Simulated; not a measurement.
Take the following structure.

```
Te Pt
1.0
     4.00637    0.00000    0.00000
    -2.00318    3.46961    0.00000
     0.00000    0.00000   36.99072
Te Pt
12 9
Cartesian
  2.0032 1.1565 28.8701
  2.0032 1.1565 32.7811
  0.0000 2.3131 35.6077
  0.0000 0.0000 26.0435
  0.0000 2.3131 4.2096
  0.0000 2.3131 8.1207
  0.0000 0.0000 10.9472
  2.0032 1.1565 1.3831
  0.0000 0.0000 16.5398
  0.0000 0.0000 20.4509
  2.0032 1.1565 23.2774
  0.0000 2.3131 13.7133
  0.0000 0.0000 0.0000
  0.0000 2.3131 30.0872
  0.0000 0.0000 31.5640
  2.0032 1.1565 12.3302
  0.0000 0.0000 5.4267
  2.0032 1.1565 6.9035
  0.0000 2.3131 24.6605
  2.0032 1.1565 17.7570
  0.0000 2.3131 19.2337
```

### Give a crystallographic description of this input.

Formula: Te₄Pt₃. Space group R-3m (No. 166), lattice rhombohedral (trigonal R). Counting shared atoms by their share gives 12 Te, 9 Pt, or 21 atoms. The Te atoms are each bonded to three Pt in a trigonal pyramidal arrangement at 2.61 to 2.70 Å. Pt takes two kinds of site: 3a with six Te in a distorted octahedral arrangement at 2.70 Å; 6c with three Te in a trigonal pyramidal arrangement at 2.61 Å. Some metal-metal contacts may not be counted. The contacts within bonding distance build TePt and Te2Pt layers parallel to (001).

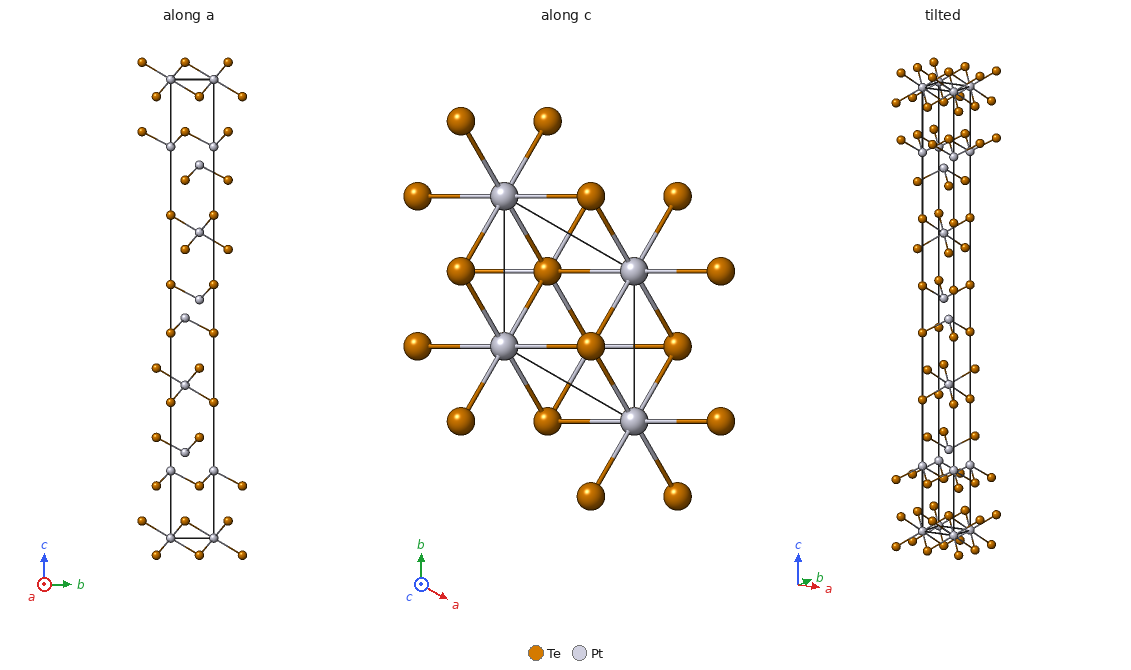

Shown here is a ball-and-stick view of the crystal, taken along the a axis, along the c axis and slightly off an axis. The frame is the conventional unit cell; atoms at its boundary are shown with their periodic copies. Some atoms of the next cells are drawn as well.

It goes back to a structure as deposited in the Crystallography Open Database. What is shown is the relaxed result from DFT r2SCAN, scalar-relativistic, plane waves, PAW.

Timing: the r2SCAN cell relaxation behind this (7 atoms in its input) took 13 min (wall time) on 2 threads of Intel Xeon Platinum 8375C (Ice Lake). The command was `dft run input.yaml --threads 2 --pin off --max-ram 5120MiB --backend cpu --events-out ev --progress --plain --runs-dir out`. The host was shared, and the program was a development build.
